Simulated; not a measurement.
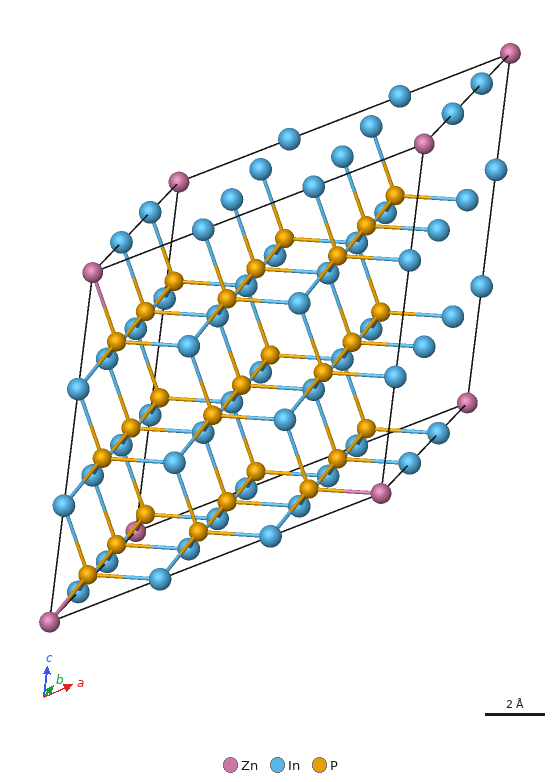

*The input geometry (ball-and-stick view of the cell of the calculation, seen slightly off an axis). An atom can appear more than once, as a periodic image.*

Near neighbours in the periodic cell (some may lie outside the picture): Zn has 4 P at 2.54 Å; In has 4 P at 2.54 Å; P has 3 In at 2.54 Å and 1 Zn at 2.54 Å; P has 4 In at 2.54 Å.

**ZnIn$_{26}$P$_{27}$: field-gradient calculation (part 1 of 3)**

System: ZnIn$_{26}$P$_{27}$ (defect cell, 54 atoms in the cell).
Method: DFT, PBE, plane waves, PAW, spin-polarised.

The structure derives from an entry of the Crystallography Open Database. Some settings of this run were made unusual or wrong on purpose.

**Input file**
```yaml
crystal:
  lattice:
    - [0.0, 8.7915, 8.7915]
    - [8.7915, 0.0, 8.7915]
    - [8.7915, 8.7915, 0.0]
  atoms:
    - { symbol: Zn, position: [0.0, 0.0, 0.0], spin: 1.0 }
    - { symbol: In, position: [0.0, 0.0, 0.3333333333] }
    - { symbol: In, position: [0.0, 0.0, 0.6666666667] }
    - { symbol: In, position: [0.0, 0.3333333333, 0.0] }
    - { symbol: In, position: [0.0, 0.3333333333, 0.3333333333] }
    - { symbol: In, position: [0.0, 0.3333333333, 0.6666666667] }
    - { symbol: In, position: [0.0, 0.6666666667, 0.0] }
    - { symbol: In, position: [0.0, 0.6666666667, 0.3333333333] }
    - { symbol: In, position: [0.0, 0.6666666667, 0.6666666667] }
    - { symbol: In, position: [0.3333333333, 0.0, 0.0] }
    - { symbol: In, position: [0.3333333333, 0.0, 0.3333333333] }
    - { symbol: In, position: [0.3333333333, 0.0, 0.6666666667] }
    - { symbol: In, position: [0.3333333333, 0.3333333333, 0.0] }
    - { symbol: In, position: [0.3333333333, 0.3333333333, 0.3333333333] }
    - { symbol: In, position: [0.3333333333, 0.3333333333, 0.6666666667] }
    - { symbol: In, position: [0.3333333333, 0.6666666667, 0.0] }
    - { symbol: In, position: [0.3333333333, 0.6666666667, 0.3333333333] }
    - { symbol: In, position: [0.3333333333, 0.6666666667, 0.6666666667] }
    - { symbol: In, position: [0.6666666667, 0.0, 0.0] }
    - { symbol: In, position: [0.6666666667, 0.0, 0.3333333333] }
    - { symbol: In, position: [0.6666666667, 0.0, 0.6666666667] }
    - { symbol: In, position: [0.6666666667, 0.3333333333, 0.0] }
    - { symbol: In, position: [0.6666666667, 0.3333333333, 0.3333333333] }
    - { symbol: In, position: [0.6666666667, 0.3333333333, 0.6666666667] }
    - { symbol: In, position: [0.6666666667, 0.6666666667, 0.0] }
    - { symbol: In, position: [0.6666666667, 0.6666666667, 0.3333333333] }
    - { symbol: In, position: [0.6666666667, 0.6666666667, 0.6666666667] }
    - { symbol: P, position: [0.0833333333, 0.0833333333, 0.0833333333] }
    - { symbol: P, position: [0.0833333333, 0.0833333333, 0.4166666667] }
    - { symbol: P, position: [0.0833333333, 0.0833333333, 0.75] }
    - { symbol: P, position: [0.0833333333, 0.4166666667, 0.0833333333] }
    - { symbol: P, position: [0.0833333333, 0.4166666667, 0.4166666667] }
    - { symbol: P, position: [0.0833333333, 0.4166666667, 0.75] }
    - { symbol: P, position: [0.0833333333, 0.75, 0.0833333333] }
    - { symbol: P, position: [0.0833333333, 0.75, 0.4166666667] }
    - { symbol: P, position: [0.0833333333, 0.75, 0.75] }
    - { symbol: P, position: [0.4166666667, 0.0833333333, 0.0833333333] }
    - { symbol: P, position: [0.4166666667, 0.0833333333, 0.4166666667] }
    - { symbol: P, position: [0.4166666667, 0.0833333333, 0.75] }
    - { symbol: P, position: [0.4166666667, 0.4166666667, 0.0833333333] }
    - { symbol: P, position: [0.4166666667, 0.4166666667, 0.4166666667] }
    - { symbol: P, position: [0.4166666667, 0.4166666667, 0.75] }
    - { symbol: P, position: [0.4166666667, 0.75, 0.0833333333] }
    - { symbol: P, position: [0.4166666667, 0.75, 0.4166666667] }
    - { symbol: P, position: [0.4166666667, 0.75, 0.75] }
    - { symbol: P, position: [0.75, 0.0833333333, 0.0833333333] }
    - { symbol: P, position: [0.75, 0.0833333333, 0.4166666667] }
    - { symbol: P, position: [0.75, 0.0833333333, 0.75] }
    - { symbol: P, position: [0.75, 0.4166666667, 0.0833333333] }
    - { symbol: P, position: [0.75, 0.4166666667, 0.4166666667] }
    - { symbol: P, position: [0.75, 0.4166666667, 0.75] }
    - { symbol: P, position: [0.75, 0.75, 0.0833333333] }
    - { symbol: P, position: [0.75, 0.75, 0.4166666667] }
    - { symbol: P, position: [0.75, 0.75, 0.75] }
magnetization:
  spin_polarized: true
kpoints:
  mp_grid: { grid: [1, 1, 1] }
scf:
  occupations: { method: fermi_dirac, width: 0.01 }
  max_iter: 80
hamiltonian:
  xc: pbe
  pseudopotentials: { kind: paw }
output:
  forces: true
  stress: true
  populations: true
  efg:
    quadrupole_moments_barn: { Zn: 0.122, In: 0.772 }
    contact_densities: true
```

Launch command:
```bash
dft run input.yaml --threads 4 --pin off --max-ram 10240MiB --backend cpu --events-out ev --progress --plain --runs-dir out
```

**Log**
```
In: output.efg is read without spin–orbit coupling, which moves field gradients at and beside such atoms by some per cent and up to a factor of two; PAW files take it under magnetization.noncollinear and magnetization.spin_orbit
Engine: dft, aarch64-unknown-linux-gnu
Pseudopotentials: kind: paw
Pseudopotential: Zn, paw, valence charge 12, recommended cutoff 420 eV (normal), Zn.paw
Pseudopotential: In, paw, valence charge 13, recommended cutoff 420 eV (normal), In.paw
Pseudopotential: P, paw, valence charge 5, recommended cutoff 420 eV (normal), P.paw
Functional definition: PBE
  parameter kappa = 0.804
  parameter beta = 0.06672455060314922
  exchange = pbe_x(kappa = kappa, mu = beta*pi^2/3)
  correlation = pbe_c(beta = beta)
Crystal: 54 atoms, lattice volume = 1358.998 Å³
Basis set: ecut = 420 eV, 26469 PW (Γ), exchange–correlation on 180×180×180 points (8 copies of the dense FFT grid, shifted against one another)
Bands: 297, of which v1, the nominal top of the filled ones, is band 243 counted from 1 (242 counted from 0)
Symmetry: 24 space group operations
Space group: F-43m (ITA 216), of the structure as read, at distance tolerance 1.1e-4 Å
Magnetic group: BNS 216.74 (UNI 1576), of the structure as read, at distance tolerance 1.1e-4 Å
k-points: 1
Non-local potential: Zn, projectors of the file, l = 0: 2, l = 1: 2, l = 2: 3, l = 3: 1
Non-local potential: In, projectors of the file, l = 0: 2, l = 1: 2, l = 2: 2, l = 3: 2
Non-local potential: P, projectors of the file, l = 0: 2, l = 1: 2, l = 2: 2
PAW form: soft (Blöchl's): semilocal exchange-correlation on the pseudo side does not see the compensation charge
PAW one-centre angular grid: Zn, 590 points (default); XC on 64 Gauss nodes
PAW one-centre angular grid: In, 590 points (default); XC on 64 Gauss nodes
PAW one-centre angular grid: P, 110 points (default); XC on 64 Gauss nodes
Initial density: superposition of atomic densities (chi_scale 0.1, normalization cell)
Starting moments: Σ|m| = 1 μB on 1 of 54 sites
Initial wavefunctions: pseudopotential atomic-orbital guess
Functional: x = pbe(κ = 0.804, μ = 0.2195149727645171), c = pbe(β = 0.06672455060314922)
SCF iter   1: F=—  HF=-169280.404048 eV  |F-HF|=—  |Δ(HF+E_count)|=         —  Δρ=2.60e-2 (↑2.60e-2 ↓2.34e-2)  dr2=4.52e1  dr2_m=1.71e0  M=0.689 μB ∫|m|=0.693 μB  β_m=0.30  ethr=3.10e-3  ⟨swp⟩=6.0  Hψ=2221  notcnv=0  defer=64
preconditioner: auto → Resta (q_TF=auto, 2.298 Å⁻¹)  ε∞=4.1  [insulator: Δε(μ)=1.050 eV  Ē_g=12.555 eV  σ=0.010 eV  W_gap=0.72  n_scr=282 (ndim 8)  ℏωp=22.2 eV  f_vac=0.000  D(μ)=75.43/eV (n_scr^D=724)  ε∞_Penn≈4.1]
spin=Collinear: Resta preconditioning applied to the charge; magnetization (m = ρ↑ − ρ↓) channel mixes plain (no charge-response kernel on spin).
SCF iter   2: F=—  HF=-169271.749852 eV  |F-HF|=—  |Δ(HF+E_count)|=    8.65e0  Δρ=1.74e-2 (↑1.74e-2 ↓1.72e-2)  dr2=1.86e1  dr2_m=9.16e-1  M=0.603 μB ∫|m|=0.610 μB  β_m=0.30  ethr=3.10e-3  ⟨swp⟩=2.0  Hψ=863  notcnv=0  defer=90
SCF iter   3: F=—  HF=-169267.249955 eV  |F-HF|=—  |Δ(HF+E_count)|=    4.50e0  Δρ=8.53e-3 (↑8.25e-3 ↓8.53e-3)  dr2=1.38e0  dr2_m=4.71e-1  M=0.619 μB ∫|m|=0.631 μB  β_m=0.30  ethr=3.10e-3  ⟨swp⟩=3.0  Hψ=928  notcnv=0  defer=90
SCF iter   4: F=—  HF=-169267.270715 eV  |F-HF|=—  |Δ(HF+E_count)|=   2.08e-2  Δρ=4.94e-3 (↑4.76e-3 ↓4.94e-3)  dr2=2.56e-1  dr2_m=2.40e-1  M=0.642 μB ∫|m|=0.662 μB  β_m=0.30  ethr=2.84e-4  ⟨swp⟩=2.5  Hψ=911  notcnv=0  defer=90
SCF iter   5: F=—  HF=-169267.367855 eV  |F-HF|=—  |Δ(HF+E_count)|=   9.71e-2  Δρ=3.36e-3 (↑3.23e-3 ↓3.36e-3)  dr2=4.75e-2  dr2_m=1.21e-1  M=0.673 μB ∫|m|=0.692 μB  β_m=0.30  ethr=5.28e-5  ⟨swp⟩=4.0  Hψ=1095  notcnv=0  defer=90
SCF iter   6: F=—  HF=-169267.424066 eV  |F-HF|=—  |Δ(HF+E_count)|=   5.62e-2  Δρ=2.25e-3 (↑2.25e-3 ↓2.23e-3)  dr2=6.12e-3  dr2_m=6.13e-2  M=0.711 μB ∫|m|=0.732 μB  β_m=0.30  ethr=9.79e-6  ⟨swp⟩=3.0  Hψ=1026  notcnv=0  defer=90
SCF iter   7: F=—  HF=-169267.428277 eV  |F-HF|=—  |Δ(HF+E_count)|=   4.21e-3  Δρ=1.61e-3 (↑1.61e-3 ↓1.58e-3)  dr2=2.76e-3  dr2_m=3.11e-2  M=0.742 μB ∫|m|=0.767 μB  β_m=0.30  ethr=1.26e-6  ⟨swp⟩=2.0  Hψ=646  notcnv=0  defer=90
Mixer restart at iter 7: flushing history
spin-set hold released at iteration 7 (site moments contracting): the magnetisation degrees of freedom join the quasi-Newton model from the next iteration; the mixer history was flushed
SCF iter   8: F=—  HF=-169267.430937 eV  |F-HF|=—  |Δ(HF+E_count)|=   2.66e-3  Δρ=1.16e-3 (↑1.16e-3 ↓1.12e-3)  dr2=1.56e-3  dr2_m=1.57e-2  M=0.770 μB ∫|m|=0.798 μB  β_m=0.65  ethr=5.69e-7  ⟨swp⟩=2.0  Hψ=543  notcnv=0  defer=90
SCF iter   9: F=—  HF=-169267.435370 eV  |F-HF|=—  |Δ(HF+E_count)|=   4.43e-3  Δρ=7.22e-5 (↑6.36e-5 ↓7.22e-5)  dr2=8.60e-5  dr2_m=4.36e-5  M=0.864 μB ∫|m|=0.908 μB  β_m=0.82  ethr=3.22e-7  ⟨swp⟩=4.0  Hψ=1188  notcnv=0  defer=90
SCF iter  10: F=—  HF=-169267.436452 eV  |F-HF|=—  |Δ(HF+E_count)|=   1.08e-3  Δρ=3.84e-5 (↑3.84e-5 ↓3.79e-5)  dr2=2.48e-5  dr2_m=1.39e-5  M=0.890 μB ∫|m|=0.942 μB  β_m=0.91  ethr=1.77e-8  ⟨swp⟩=2.5  Hψ=867  notcnv=0  defer=90
SCF iter  11: F=—  HF=-169267.436560 eV  |F-HF|=—  |Δ(HF+E_count)|=   1.07e-4  Δρ=2.90e-5 (↑2.90e-5 ↓2.86e-5)  dr2=2.66e-5  dr2_m=6.93e-7  M=0.909 μB ∫|m|=0.968 μB  β_m=0.70  ethr=5.12e-9  ⟨swp⟩=3.0  Hψ=853  notcnv=0  defer=90
SCF iter  12: F=—  HF=-169267.436549 eV  |F-HF|=—  |Δ(HF+E_count)|=   1.10e-5  Δρ=4.40e-6 (↑4.40e-6 ↓4.21e-6)  dr2=5.61e-7  dr2_m=7.77e-8  M=0.913 μB ∫|m|=0.973 μB  β_m=0.69  ethr=5.12e-9  ⟨swp⟩=2.0  Hψ=706  notcnv=0  defer=90
SCF iter  13: F=-169267.436549 eV  HF=-169267.436549 eV  |F-HF|=2.55e-8  |Δ(HF+E_count)|=   2.26e-8  Δρ=1.05e-6 (↑1.05e-6 ↓1.00e-6)  dr2=2.69e-8  dr2_m=7.75e-9  M=0.914 μB ∫|m|=0.974 μB  ethr=2.06e-11  ⟨swp⟩=14.5  Hψ=3646  notcnv=0
SCF 1 converged in 13 iterations: F = -169267.436549 eV  dr2 = 2.69e-8
  greatest PAW one-centre occupation: 0.983 electrons in one spin orbital (limit 2), on the Zn atom at site 0 (counted from 0), in its partial waves of l = 2
```

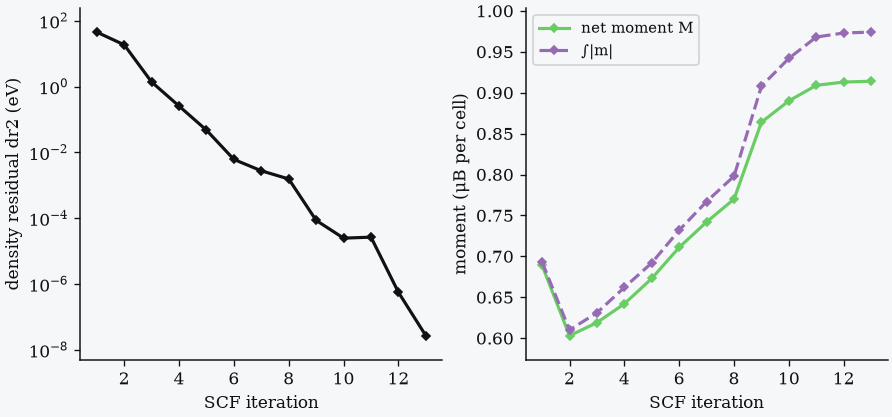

*Convergence of the self-consistent field: density residual dr2 and magnetic moment against the SCF iteration.*

The residual falls almost steadily, with no more than small rises. The net moment goes from 0.7 to 0.9 μB per cell.

```
SCF converged after 13 iterations
Magnetization: 0.9138 μB (242.9569 up, 242.0431 down)
Absolute magnetization: 0.9752 μB (∫|ρ↑−ρ↓|, with the PAW one-centre terms)
Spin contamination: 0.0003 ħ² per cell (⟨S²⟩ above its minimum at these occupations)
Per-site moments (μB) at R_I (Å): [(0.009607689154637125, 1.0468785712838096), (0.0018075228262589645, 1.04687857128381), (0.0018075228262589345, 1.04687857128381), (0.0018075228262588556, 1.0468785712838098), (0.000752891421474509, 1.0468785714931854), (0.0018075228262588922, 1.04687857128381), (0.0018075228262587131, 1.04687857128381), (0.0018075228262587292, 1.04687857128381), (0.0014827141552966746, 1.046878571283809), (0.0018075228262589647, 1.0468785712838098), (0.0007528914214745623, 1.0468785714931854), (0.0018075228262589712, 1.04687857128381), (0.0007528914214744446, 1.0468785714931854), (0.0007528914214744693, 1.0468785714931859), (0.0007228872225003236, 1.0468785713884976), (0.0018075228262587734, 1.04687857128381), (0.0007228872225002456, 1.0468785713884976), (0.0007228872225002267, 1.0468785713884983), (0.0018075228262588177, 1.04687857128381), (0.0018075228262588354, 1.04687857128381), (0.0014827141552967772, 1.046878571283809), (0.0018075228262588714, 1.04687857128381), (0.0007228872225003337, 1.0468785713884976), (0.0007228872225003524, 1.0468785713884983), (0.0014827141552967136, 1.046878571283809), (0.0007228872225002014, 1.0468785713884983), (0.0014827141552967043, 1.04687857128381), (0.04163747055969557, 1.0468785712838096), (0.023804620586478715, 1.0468785713884974), (0.04163747055969554, 1.0468785712838098), (0.023804620586478743, 1.0468785713884974), (0.023804620586478715, 1.0468785713884974), (0.016312726201119225, 1.0468785712838098), (0.041637470559695626, 1.0468785712838098), (0.01631272620111925, 1.0468785712838098), (0.016312726201119235, 1.046878571283809), (0.02380462058647872, 1.0468785713884974), (0.02380462058647868, 1.0468785713884974), (0.016312726201119156, 1.0468785712838098), (0.02380462058647873, 1.0468785713884974), (0.011928335759499104, 1.0468785714931859), (0.011928335759499089, 1.0468785714931854), (0.016312726201119253, 1.0468785712838098), (0.011928335759499144, 1.0468785714931854), (0.01631272620111922, 1.04687857128381), (0.04163747055969556, 1.0468785712838098), (0.016312726201119208, 1.0468785712838098), (0.016312726201119194, 1.046878571283809), (0.016312726201119187, 1.0468785712838098), (0.011928335759499108, 1.0468785714931854), (0.016312726201119208, 1.04687857128381), (0.01631272620111925, 1.046878571283809), (0.016312726201119232, 1.04687857128381), (0.013033631460116726, 1.04687857128381)]
Free energy (F): -169267.436549 eV
Harris-Foulkes:  -169267.436549 eV  (|F-HF|=2.55e-8)
Internal energy: -169267.415509 eV  (E = F + TS)
E sigma→0 (E₀):  -169267.426029 eV
Entropy (-TS):   -0.021040 eV (-0.390 meV/atom)
Fermi energy:    7.086536 eV
--- Per-component energies (eV) ---
  E_band       = -1356.908601
  E_kinetic    = 8386.568430
  E_local      = -38546.773669  (includes V_loc(G=0)·N_el)
  E_nonlocal   = 11089.352796
  E_hartree    = 15266.819208
  E_xc         = -7392.015697
  E_vxc        = -4272.159182  (∫ρ·V_xc dr)
  E_paw        = -125266.653689  (= ΣΔE_a)
  E_vpaw       = -8547.539834  (= ΣTr[D̂ρ^β])
  E_aug_tail   = 0.000399  (compensation charges beyond the density's cutoff)
  E_ewald      = -32804.713287
  E_smearing   = -0.021040  (= −TS)
  E_closure    = -0.000000  (closes the sum)
  Σ components = -169267.436549   (vs F -169267.436549, Δ=0.00e0)
```

A run of the calculation behind this (54 atoms in its input) took 38 s of wall time on 4 threads of Arm Neoverse V1, with a peak memory of 2.6 GiB. The host was shared, and the program was a development build.
